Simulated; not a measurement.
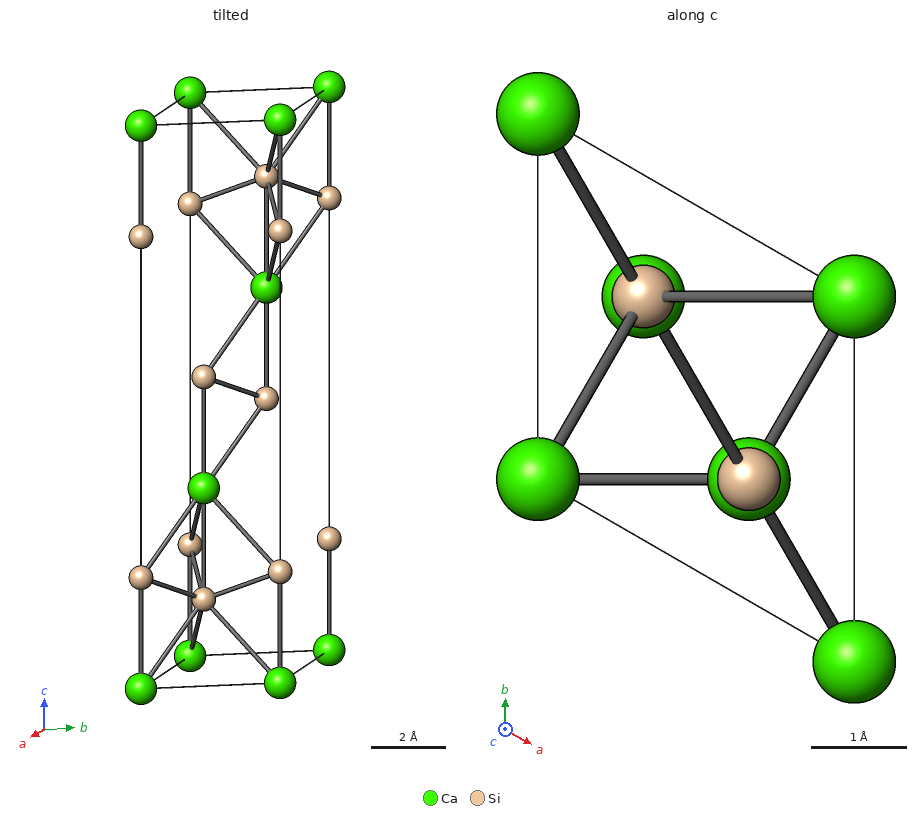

This ball-and-stick model is shown slightly off an axis and along the c axis. The lines enclose the conventional unit cell; boundary atoms appear with their images. Cell: a = 3.84 Å, b = 3.84 Å, c = 15.84 Å, α = 90.00°, β = 90.00°, γ = 120.00°.

Origin of the cell: a structure listed in the Materials Project. Earlier steps of the study may have refined or changed the cell and positions. A calculation with the program used it as input.

Summary of the structure:

The formula is CaSi2. It is rhombohedral (trigonal R), space group R-3m (No. 166). In the cell are 3 Ca, 6 Si, which makes 3 formula units. Around each Ca lie eight Si at about 3.1 Å. Around each Si lie four Ca and three Si (about 3.1 Å to Ca, 2.4 Å to Si). With all bonds counted the structure is a three-dimensional framework. Leaving out the bonds to Ca, what remains is Si layers parallel to (001).

Theory: DFT PBEsol, scalar-relativistic, plane waves, PAW. Numerical settings: plane-wave cutoff 420 eV, k-points about 0.16 Å⁻¹ apart, Gaussian smearing of 0.1 eV, no spin polarisation.

Classify it as metallic or gapped, with the value.

No gap: in this calculation bands cross the Fermi level.

How are the electrons shared out in a Bader analysis?

Ca +1.28 e; Si -0.64 e.

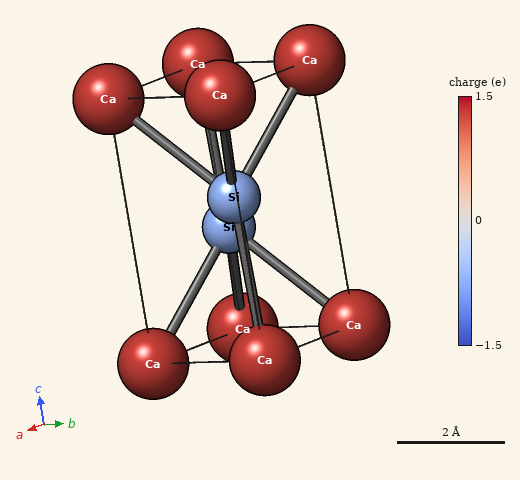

The atoms coloured by those charges. The run's cell of 3 atoms is drawn in a reduced setting, so axes and origin can differ from the first picture.

Can this geometry be taken as optimised?

No. The largest force is 0.02 eV/Å. The pressure is -1.8 GPa, so the cell would contract.

Timing: the PBEsol single point behind this (3 atoms in its input) took 55 s (wall time) on one thread of Arm Neoverse V2, with a peak memory of 0.59 GiB. The command was `dft run input.yaml --threads 1 --pin off --max-ram 2560MiB --backend cpu --events-out ev --progress --plain --runs-dir out`. The host was shared, so the time is rough. The program was a development build.
